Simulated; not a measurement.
**A series of single points on CuSi8C8**

System: CuSi8C8 (slab, 17 atoms in the cell).
Method: DFT PBE+D3(BJ), scalar-relativistic, plane waves, PAW, PAW set soft_1, spin-polarised.

The 6 runs differ only in the geometry, by a shift of atoms along one path in a fixed cell. The shift s is measured from run 3: Cu17 moves along the Cartesian direction (0.00, 1.00, 0.00). The structure derives from an entry of the Crystallography Open Database.

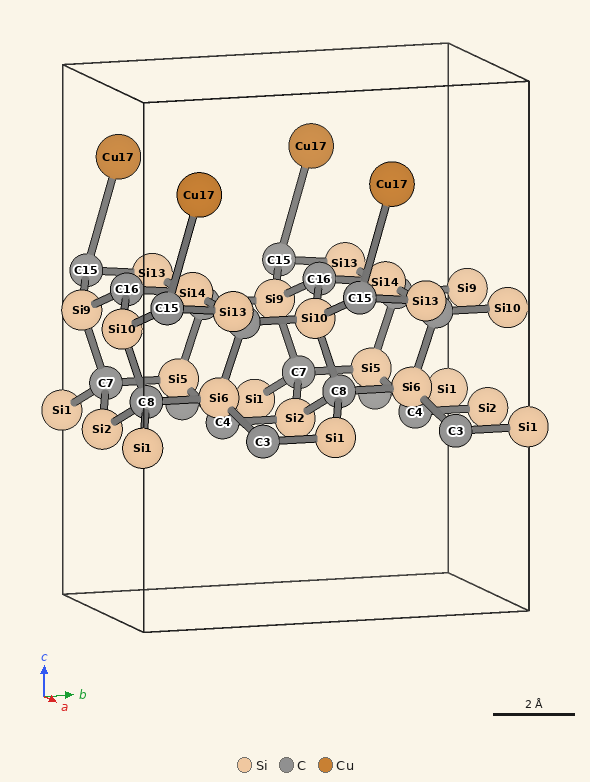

Figure 1. The structure of run 3 (ball-and-stick view of the 1 × 2 repeat of the cell, with the vacuum cut short, seen slightly off an axis; atoms are numbered from 1 in the order of the input). An atom can appear more than once, as a periodic image.

## Input of run 3
```yaml
crystal:
  lattice:
    - [6.1399130002, 0.0, 0.0]
    - [0.0, 5.038179463, 0.0]
    - [0.0, 0.0, 20.5689664841]
  atoms:
    - { symbol: Si, position: [0.0, 0.99540062, 0.1944677193] }
    - { symbol: Si, position: [0.5, 0.99540062, 0.1944677193] }
    - { symbol: C, position: [0.0, 0.61959938, 0.1944677193] }
    - { symbol: C, position: [0.5, 0.61959938, 0.1944677193] }
    - { symbol: Si, position: [0.25, 0.49540062, 0.2375530199] }
    - { symbol: Si, position: [0.75, 0.49540062, 0.2375530199] }
    - { symbol: C, position: [0.25, 0.11959938, 0.2375530199] }
    - { symbol: C, position: [0.75, 0.11959938, 0.2375530199] }
    - { symbol: Si, position: [0.25, 0.993864122, 0.3280224332] }
    - { symbol: Si, position: [0.75, 0.993864122, 0.3280224332] }
    - { symbol: C, position: [0.25, 0.6246697045, 0.3281616961] }
    - { symbol: C, position: [0.75, 0.6246697045, 0.3281616961] }
    - { symbol: Si, position: [0.0, 0.4648708404, 0.3547612937] }
    - { symbol: Si, position: [0.5, 0.4648708404, 0.3547612937] }
    - { symbol: C, position: [0.0, 0.1223800478, 0.3631182194] }
    - { symbol: C, position: [0.5, 0.1223800478, 0.3631182194] }
    - { symbol: Cu, position: [0.0, 0.2890467144, 0.4992456229], spin: 1.0 }
basis:
  ecutwfc: 420
kpoints:
  mp_grid: { grid: [5, 5, 1] }
hamiltonian:
  xc: pbe
  pseudopotentials: { kind: paw, paw: { folder: soft_1 } }
  dispersion: d3bj
scf:
  occupations: { method: gaussian, width: 0.05 }
output:
  forces: true
  eigenvalues: true
  populations: true
magnetization:
  spin_polarized: true
efield:
  axis: 3
  dipole_correction: true
  ramp_width: 0.04
```

Command:
```bash
dft run input.yaml --threads 4 --pin off --max-ram 12288MiB --backend cpu --events-out ev --progress --plain --runs-dir out
```

Run 5 differs from it as follows:
```diff
-    - { symbol: Cu, position: [0.0, 0.2890467144, 0.4992456229], spin: 1.0 }
+    - { symbol: Cu, position: [0.0, 0.6223800478, 0.4992456229], spin: 1.0 }
```

## Results, with one run withheld

| run | shift s of Cu17 (Å) | free energy per atom, from the lowest run given (meV) | gap on the mesh (eV) | force along the path (eV/Å) |
| --- | --- | --- | --- | --- |
| 1 | −1.6794 | 8.01 | 0.19 | 0.069 |
| 2 | −0.8397 | 4.48 | 0.03 | 0.068 |
| 3 | 0.0000 | 0.90 | 0.11 | 0.074 |
| 4 | 0.8397 | 0.00 | 0.18 | −0.053 |
| 5 | 1.6794 | ? | ? | ? |
| 6 | 2.5191 | 9.61 | 0.16 | −0.022 |

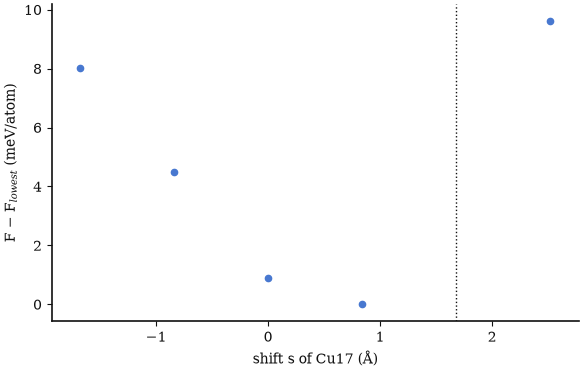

Figure 2. Free energy per atom of the runs given; the dotted line marks run 5.

What should run 5 give?

A cubic polynomial in the coordinate, fitted to the 5 runs given, misses them by at most 0.20 meV per atom. With x = s − 0.1679, it reads F = 0.65245 − 2.422 x + 1.6468 x² + 0.42764 x³ (meV per atom). At run 5 it gives 2.23 meV per atom, and the run itself gives 5.33. The slope of the fit gives a force −dF/ds of −0.093 eV/Å along the path (summed over the atoms that move), and the printed forces give −0.134 eV/Å. The fit has its minimum at s = 0.7646 Å. The fit misses that run by 3.10 meV per atom. The gap on the mesh lies between 0.03 eV (run 2) and 0.19 eV (run 1); run 5 has 0.10 eV. These are gaps of this functional on this mesh, which can miss the band edges; they aren't the measured gap.

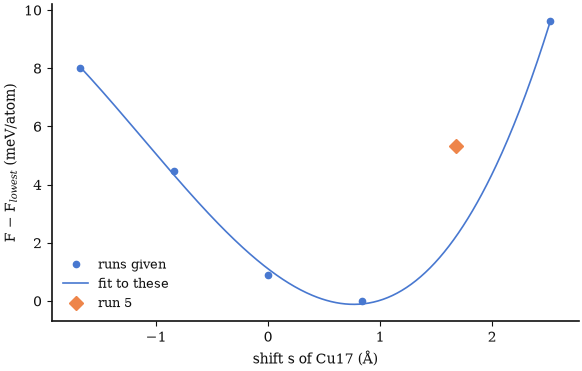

Figure 3. The fit and the withheld run.

## Output, shortened to warnings, some set-up lines, iterations and results (run 5)
```
Basis set: ecut = 420 eV, 12469 PW (Γ), exchange–correlation on 90×72×288 points (8 copies of the dense FFT grid, shifted against one another)
Symmetry: 2 space group operations
k-points: 9 of 25 (time reversal used)
Initial density: superposition of atomic densities (neutral atoms: chi_scale 0, normalization atom)
[...]
SCF iter   1: F=—  HF=-13739.974132 eV  |F-HF|=—  |Δ(HF+E_count)|=         —  Δρ=1.80e-1 (↑6.49e-2 ↓1.80e-1)  dr2=6.11e2  dr2_m=2.35e1  M=4.246 μB ∫|m|=4.406 μB  β_m=1.00  …
SCF iter   2: F=—  HF=-13717.719432 eV  |F-HF|=—  |Δ(HF+E_count)|=    2.23e1  Δρ=1.15e-1 (↑8.57e-2 ↓1.15e-1)  dr2=4.25e2  dr2_m=1.38e0  M=5.191 μB ∫|m|=5.552 μB  β_m=1.00  …
SCF iter   3: F=—  HF=-13718.348411 eV  |F-HF|=—  |Δ(HF+E_count)|=   6.29e-1  Δρ=1.33e-1 (↑7.78e-2 ↓1.33e-1)  dr2=8.33e1  dr2_m=5.31e1  M=0.166 μB ∫|m|=0.440 μB  β_m=0.30  …
SCF iter   4: F=—  HF=-13710.783826 eV  |F-HF|=—  |Δ(HF+E_count)|=    7.56e0  Δρ=8.57e-2 (↑4.82e-2 ↓8.57e-2)  dr2=1.45e1  dr2_m=2.48e1  M=1.000 μB ∫|m|=1.031 μB  β_m=0.30  …
SCF iter   5: F=—  HF=-13710.643607 eV  |F-HF|=—  |Δ(HF+E_count)|=   1.40e-1  Δρ=5.68e-2 (↑3.65e-2 ↓5.68e-2)  dr2=2.80e0  dr2_m=1.23e1  M=0.993 μB ∫|m|=1.022 μB  β_m=0.30  …
[... 14 lines ...]
SCF iter  20: F=—  HF=-13712.861859 eV  |F-HF|=—  |Δ(HF+E_count)|=   1.00e-7  Δρ=1.34e-6 (↑1.27e-6 ↓1.34e-6)  dr2=1.97e-8  dr2_m=8.25e-9  M=0.984 μB ∫|m|=1.033 μB  β_m=0.87  …
SCF iter  21: F=—  HF=-13712.861859 eV  |F-HF|=—  |Δ(HF+E_count)|=   4.83e-8  Δρ=7.94e-7 (↑5.09e-7 ↓7.94e-7)  dr2=7.01e-9  dr2_m=1.57e-9  M=0.984 μB ∫|m|=1.033 μB  β_m=0.84  …
SCF iter  22: F=—  HF=-13712.861859 eV  |F-HF|=—  |Δ(HF+E_count)|=   4.51e-9  Δρ=4.11e-7 (↑4.11e-7 ↓3.31e-7)  dr2=2.66e-9  dr2_m=3.61e-10  M=0.984 μB ∫|m|=1.033 μB  β_m=0.76  …
SCF iter  23: F=-13712.861859 eV  HF=-13712.861859 eV  |F-HF|=1.76e-9  |Δ(HF+E_count)|=   4.70e-9  Δρ=3.69e-7 (↑2.74e-7 ↓3.69e-7)  dr2=1.68e-9  dr2_m=9.30e-11  M=0.984 μB …
SCF 1 converged in 23 iterations: F = -13712.861859 eV  dr2 = 1.68e-9
SCF converged after 23 iterations
Magnetization: 0.9837 μB (41.9919 up, 41.0081 down)
Absolute magnetization: 1.0748 μB (∫|ρ↑−ρ↓|, with the PAW one-centre terms)
Spin contamination: 0.0070 ħ² per cell (⟨S²⟩ above its minimum at these occupations)
Per-site moments (μB) at R_I (Å): [(0.0002635234937277916, 0.7753562034829279), (5.231946956459738e-5, 0.7753562034829279), (0.012466839474255479, 0.7753562034829279), (0.030726669459124348, 0.7753562034829279), (0.0005542087034155193, 0.7753562034829279), (0.0005542087034155202, …
Free energy (F): -13712.861859 eV
Harris-Foulkes:  -13712.861859 eV  (|F-HF|=1.76e-9)
Internal energy: -13712.860766 eV  (E = F + TS)
E sigma→0 (E₀):  -13712.861313 eV
Entropy (-TS):   -0.001093 eV (-0.064 meV/atom)
Fermi energy:    -0.496998 eV
Dipole field:    D = 0.029152 V/Å  (p = 0.102506 e·Å, saw-weighted, corrected)
Work function:   Φ+ = 4.4386 eV   Φ− = 5.0383 eV
Levels:          The Fermi level and band energies are counted from a zero that moves with the ramp; work functions are not
--- Per-component energies (eV) ---
  E_band       = -1070.120171
  E_kinetic    = 1302.638305
  E_local      = -35072.900643  (includes V_loc(G=0)·N_el)
  E_nonlocal   = 1277.364716
  E_hartree    = 16602.241585
  E_xc         = -898.340379
  E_vxc        = -936.440986  (∫ρ·V_xc dr)
  E_paw        = -6723.429220  (= ΣΔE_a)
  E_vpaw       = -846.111181  (= ΣTr[D̂ρ^β])
  E_aug_tail   = 0.001412  (compensation charges beyond the density's cutoff)
  E_efield     = 0.001494  (sawtooth field / dipole correction)
  E_vefield    = 0.841615  (∫n·V_field dr)
  E_ewald      = 9803.118513
  E_disp       = -3.556551  (pairwise vdW)
  E_smearing   = -0.001093  (= −TS)
  E_closure    = 0.000000  (closes the sum)
  Σ components = -13712.861859   (vs F -13712.861859, Δ=0.00e0)
--- Forces (eV/Å), atoms counted from 1 ---
  atom   1  Si     0.00000000    -2.21445396     2.11016019
  atom   2  Si     0.00000000    -2.18227433     2.04630031
  atom   3  C      0.00000000     1.27785749     1.30313185
  atom   4  C      0.00000000     1.24244981     1.27000955
  atom   5  Si     0.06168379     0.79250259    -2.43177563
  atom   6  Si    -0.06168379     0.79250259    -2.43177563
[...]
```

Time and hardware: 6 timed runs behind this (PBE+D3(BJ) single point; inputs of 17 atoms) took 59 to 71 s of wall time each (median 61 s), on 4 threads of Arm Neoverse V1. The hosts were shared, so the times are rough. The program was a development build.
